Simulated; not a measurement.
## Energy of Re along a strain of the cell

System: Re (P-3m1, 2 atoms in the cell).
Method: DFT PBE, scalar-relativistic, plane waves, PAW, no spin polarisation.

The 7 runs differ only in the geometry, by a strain of the cell at fixed fractional positions. Against run 4, the strain is εxx = η and εyy = η. The structure derives from a Materials Project entry.

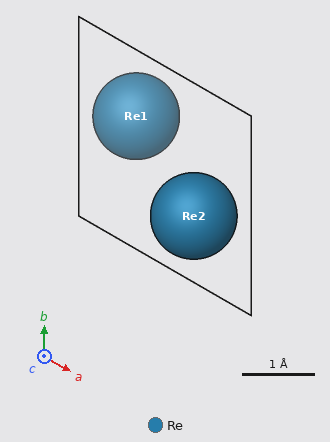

Figure 1. The structure of run 4 (ball-and-stick view of the cell of the calculation, along the c axis; atoms are numbered from 1 in the order of the input).

### Input of run 4
```yaml
crystal:
  lattice:
    - [2.7748241524, 0.0, 0.0]
    - [-1.3874120762, 2.403068207, 0.0]
    - [0.0, 0.0, 4.4842238099]
  atoms:
    - { symbol: Re, position: [0.3333333333, 0.6666666667, 0.2174860118] }
    - { symbol: Re, position: [0.6666666667, 0.3333333333, 0.7825139882] }
basis:
  ecutwfc: 420
kpoints:
  mp_grid: { grid: [18, 18, 10] }
hamiltonian:
  xc: pbe
scf:
  occupations: { method: gaussian, width: 0.15 }
output:
  forces: true
  stress: true
  eigenvalues: true
```

Command:
```bash
dft run input.yaml --threads 1 --pin off --max-ram 2048MiB --backend cpu --events-out ev --progress --plain --runs-dir out
```

Run 6 differs from it as follows:
```diff
-    - [2.7748241524, 0.0, 0.0]
-    - [-1.3874120762, 2.403068207, 0.0]
+    - [2.8489119573, 0.0, 0.0]
+    - [-1.4244559786, 2.4672301281, 0.0]
```

### Results, with one run withheld

| run | strain parameter η (%) | free energy per atom, from the lowest run given (meV) | pressure (GPa) |
| --- | --- | --- | --- |
| 1 | −4.0000 | 241.54 | 53.70 |
| 2 | −2.6700 | 127.49 | 38.67 |
| 3 | −1.3300 | 52.05 | 25.46 |
| 4 | 0.0000 | 11.34 | 14.05 |
| 5 | 1.3300 | 0.00 | 4.13 |
| 6 | 2.6700 | ? | ? |
| 7 | 4.0000 | 50.31 | −11.99 |

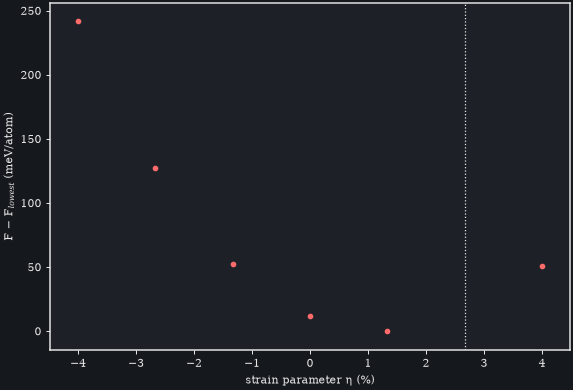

Figure 2. Free energy per atom of the runs given; the dotted line marks run 6.

Fit the runs given and predict run 6.

A cubic polynomial in the coordinate, fitted to the 6 runs given, misses them by at most 0.17 meV per atom. With x = η + 0.4450, it reads F = 21.295 − 26.616 x + 8.8331 x² − 0.30996 x³ (meV per atom). At run 6 it gives 14.73 meV per atom, and the run itself gives 14.16. The fit has its minimum at η = 1.2049 %.

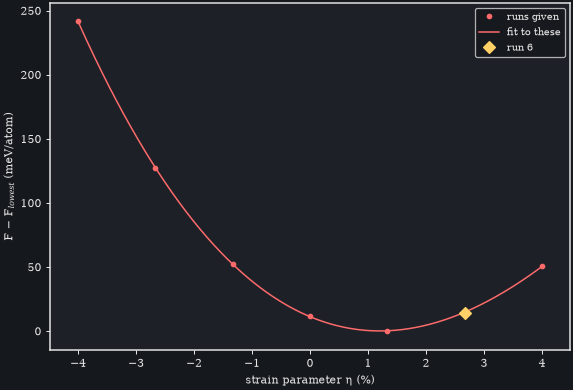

Figure 3. The fit and the withheld run.

### Output, shortened to warnings, some set-up lines, iterations and results (run 6)
```
Basis set: ecut = 420 eV, 615 PW (Γ), exchange–correlation on 40×40×60 points (8 copies of the dense FFT grid, shifted against one another)
Symmetry: 12 space group operations
k-points: 330 of 3240
Initial density: superposition of atomic densities (neutral atoms: chi_scale 0, normalization atom), corrected by the library's trained network
[...]
SCF iter   1: F=—  HF=-21735.789359 eV  |F-HF|=—  |Δ(HF+E_count)|=         —  Δρ=1.02e-2  dr2=2.17e-2  ethr=1.77e-3  ⟨swp⟩=5.1  Hψ=27552  notcnv=0
SCF iter   2: F=—  HF=-21735.789285 eV  |F-HF|=—  |Δ(HF+E_count)|=   7.43e-5  Δρ=6.05e-3  dr2=8.63e-3  ethr=7.23e-5  ⟨swp⟩=1.0  Hψ=8912  notcnv=0
SCF iter   3: F=—  HF=-21735.788689 eV  |F-HF|=—  |Δ(HF+E_count)|=   5.96e-4  Δρ=4.91e-4  dr2=1.60e-4  ethr=2.88e-5  ⟨swp⟩=2.0  Hψ=8592  notcnv=0
SCF iter   4: F=—  HF=-21735.788662 eV  |F-HF|=—  |Δ(HF+E_count)|=   2.74e-5  Δρ=2.16e-4  dr2=4.35e-5  ethr=5.32e-7  ⟨swp⟩=2.0  Hψ=9404  notcnv=0
SCF iter   5: F=—  HF=-21735.788625 eV  |F-HF|=—  |Δ(HF+E_count)|=   3.65e-5  Δρ=8.53e-5  dr2=6.92e-6  ethr=1.45e-7  ⟨swp⟩=2.1  Hψ=8263  notcnv=0
SCF iter   6: F=—  HF=-21735.788624 eV  |F-HF|=—  |Δ(HF+E_count)|=   1.52e-6  Δρ=1.80e-5  dr2=2.93e-7  ethr=2.31e-8  ⟨swp⟩=2.0  Hψ=8586  notcnv=0
SCF iter   7: F=-21735.788624 eV  HF=-21735.788624 eV  |F-HF|=1.81e-9  |Δ(HF+E_count)|=   6.34e-8  Δρ=2.02e-6  dr2=2.45e-9  ethr=3.33e-10  ⟨swp⟩=4.3  Hψ=20317  notcnv=0
SCF 1 converged in 7 iterations: F = -21735.788624 eV  dr2 = 2.45e-9
SCF converged after 7 iterations
Free energy (F): -21735.788624 eV
Harris-Foulkes:  -21735.788624 eV  (|F-HF|=1.81e-9)
Internal energy: -21735.768389 eV  (E = F + TS)
E sigma→0 (E₀):  -21735.778506 eV
Entropy (-TS):   -0.020235 eV (-10.117 meV/atom)
Fermi energy:    22.088678 eV
--- Per-component energies (eV) ---
  E_band       = -196.884054
  E_kinetic    = 1079.197186
  E_local      = -1730.096858  (includes V_loc(G=0)·N_el)
  E_nonlocal   = 97.939429
  E_hartree    = 624.727685
  E_xc         = -806.642202
  E_vxc        = -606.459775  (∫ρ·V_xc dr)
  E_paw        = -17318.067913  (= ΣΔE_a)
  E_vpaw       = -286.918911  (= ΣTr[D̂ρ^β])
  E_aug_tail   = -0.000142  (compensation charges beyond the density's cutoff)
  E_ewald      = -3682.825573
  E_smearing   = -0.020235  (= −TS)
  E_closure    = 0.000000  (closes the sum)
  Σ components = -21735.788624   (vs F -21735.788624, Δ=0.00e0)
--- Forces (eV/Å), atoms counted from 1 ---
  atom   1  Re    -0.00000000    -0.00000000     2.74073206
  atom   2  Re     0.00000000     0.00000000    -2.74073206
  max |Σ_I F_I| component: 8.88e-16 eV/Å
--- Stress (GPa, compression-positive) ---
      -10.066282      -0.000000      -0.000000
       -0.000000     -10.066282      -0.000000
       -0.000000      -0.000000       6.523698
  P = ⅓ Tr σ = -4.5363 GPa (-45.363 kbar)
```

Notes: Spin–orbit coupling is left out, which matters for Re.

Time and hardware: 7 timed runs behind this (PBE single point; inputs of 2 atoms) needed 7.4 to 9 s of wall time each (median 8.7 s), on one thread of Arm Neoverse V1. The hosts were shared, so the times are rough. The program was a development build.
